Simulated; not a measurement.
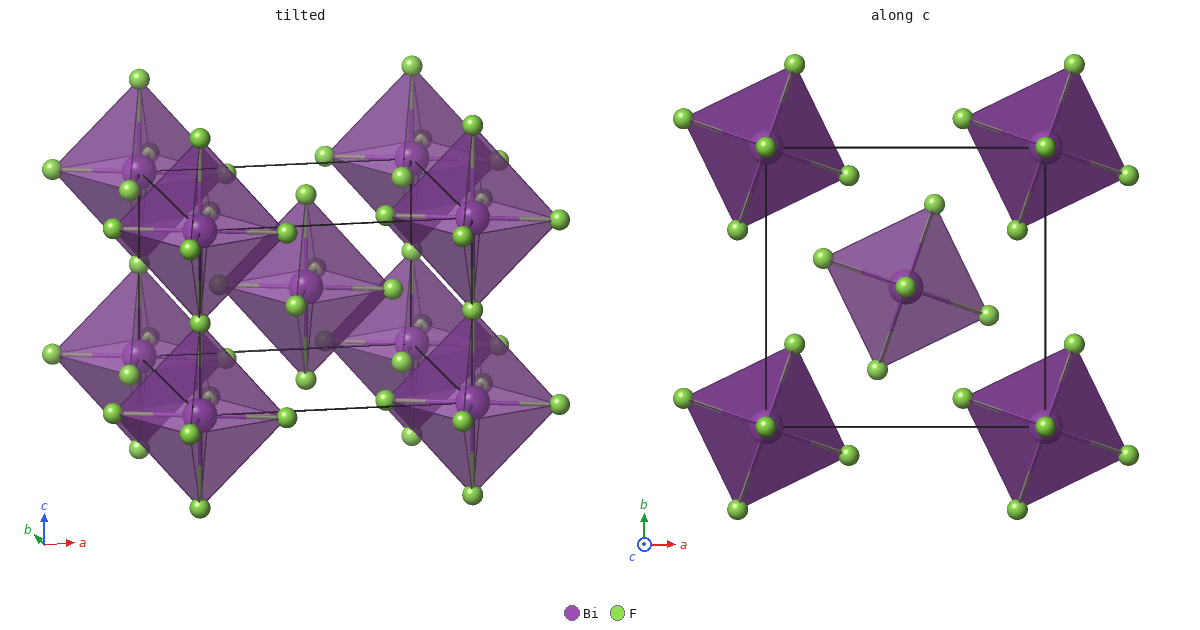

An orthographic polyhedral view of the structure, slightly off an axis and along the c axis. The edges of the conventional unit cell are marked. Some neighbours outside the box are added.

BiF₅, space group I4/m (No. 87), a = 6.287 Å, b = 6.287 Å, c = 4.259 Å, α = 90.00°, β = 90.00°, γ = 90.00°. The structure comes from a structure as deposited in the Crystallography Open Database. Earlier steps of the study may have refined or changed the cell and positions. It went into a calculation with the program.

This one geometry was computed with an electronic-structure code (DFT, plane waves, PAW) at six levels of theory: dielectric-dependent PBE0 (fraction 1/eps_inf of PBE), PBE, r2SCAN, Hartree-Fock, PBE0 and HSE06.

Which level gives the highest pressure at this volume, and what does that say about its equilibrium volume?

Highest: PBE (6.8 GPa), which points to the largest equilibrium volume. Lowest, with the smallest volume: Hartree-Fock (-8.6 GPa). Levels within 0.5 GPa of each other can't be told apart.

How does the band gap change with the level of theory?

PBE: a gap of 2.23 eV, indirect; r2SCAN: a gap of 2.76 eV, indirect; HSE06: a gap of 4.11 eV, indirect; PBE0: a gap of 4.88 eV, indirect; dielectric-dependent PBE0 (fraction 1/eps_inf of PBE): a gap of 6.04 eV, indirect; Hartree-Fock: a gap of 12.77 eV, indirect.

Collect the results in a table.

| level | cutoff (eV) | k-mesh of the run's cell | gap (eV) | pressure (GPa) |
| --- | --- | --- | --- | --- |
| dielectric-dependent PBE0 (fraction 1/eps_inf of PBE) | 420 | 4×4×4 | 6.04 | -2.8 |
| PBE | 420 | 8×8×8 | 2.23 | 6.8 |
| r2SCAN | 500 | 8×8×8 | 2.76 | 1.1 |
| Hartree-Fock | 420 | 4×4×4 | 12.77 | -8.6 |
| PBE0 | 420 | 4×4×4 | 4.88 | 0.1 |
| HSE06 | 420 | 4×4×4 | 4.11 | 0.1 |

Gaps are taken on the k-mesh or band path of each run.

Run times: 6 timed runs behind this (inputs of 6 atoms) took 6.1 to 52 s of wall time each (median 22 s), on 2 threads of AMD EPYC 7R13 (Zen 3), plus one NVIDIA H100 GPU for 4 of the runs. Of these: PBE band structure, 6.1 s on 2 threads; r2SCAN single point, 11 s on 2 threads; PBE0 single point, 21 s on one NVIDIA H100 GPU, with 2 threads; HSE06 single point, 23 s on one NVIDIA H100 GPU, with 2 threads. Each time covers all that its run computed. The hosts were shared, so the times are rough. The program was a development build.
